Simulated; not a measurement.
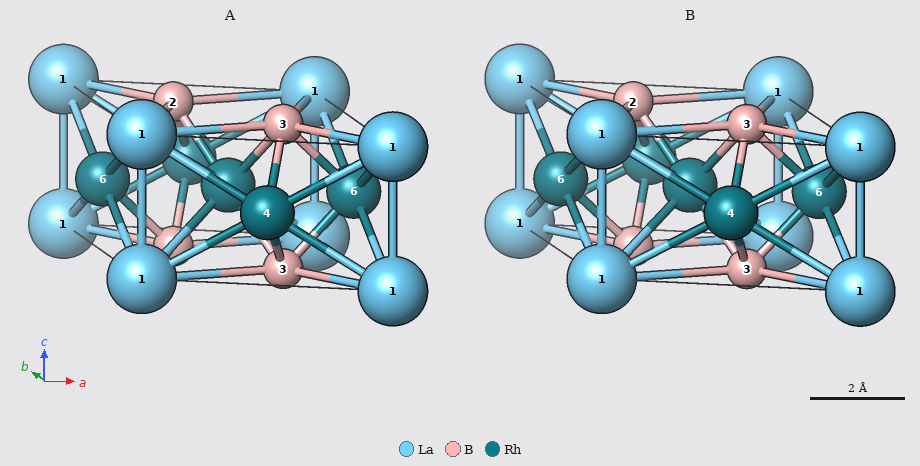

Two geometries of crystalline LaB$_{2}$Rh$_{3}$ (built on the LaB2Rh3-type type): one is the relaxed structure, the other was perturbed away from it. A ball-and-stick model of the cell of the calculation, seen slightly off an axis.

These are results of DFT PBE, spin-orbit coupling, plane waves, PAW, not measurements. (plane-wave cutoff 420 eV; k-point mesh 6 × 6 × 10; occupations gaussian; smearing width 0.05 eV; spin-orbit)

Q: Which is the distorted one, and what does the distortion cost?

A: Structure B is the perturbed one. The cell is strained by +2.9 % along a, +0.1 % along c, −0.1 % along [1 2 0] (volume +2.9 %), the atoms keeping their fractional coordinates. No relaxation follows. The energy rises by 13.0 meV per atom. The pressure goes from −0.2 to −5.5 GPa. The principal stresses (compression positive) are −2.9 GPa along [1 2 0], −4.0 GPa along c, −9.6 GPa along a. The largest forces, 0.027 eV/Å, act on 2 B atoms of the calculation's cell. Among the bonded contacts that change: La–Rh 3.172 → 3.189 to 3.243 Å, B–La 3.173 → 3.171 to 3.242 Å, B–Rh 2.243 → 2.243 to 2.268 Å. The space group (tolerance 0.01 Å) goes from P6/mmm (No. 191) to Cmmm (No. 65).

Wall time of the runs with 6 atoms in the input: PBE single point with spin-orbit coupling, 28 s; PBE fixed-volume relaxation with spin-orbit coupling, 52 s. They ran on 4 threads of Intel Xeon Platinum 8488C (Sapphire Rapids). Each time covers all that its run computed. The hosts were shared, so the times are rough. The program was a development build.
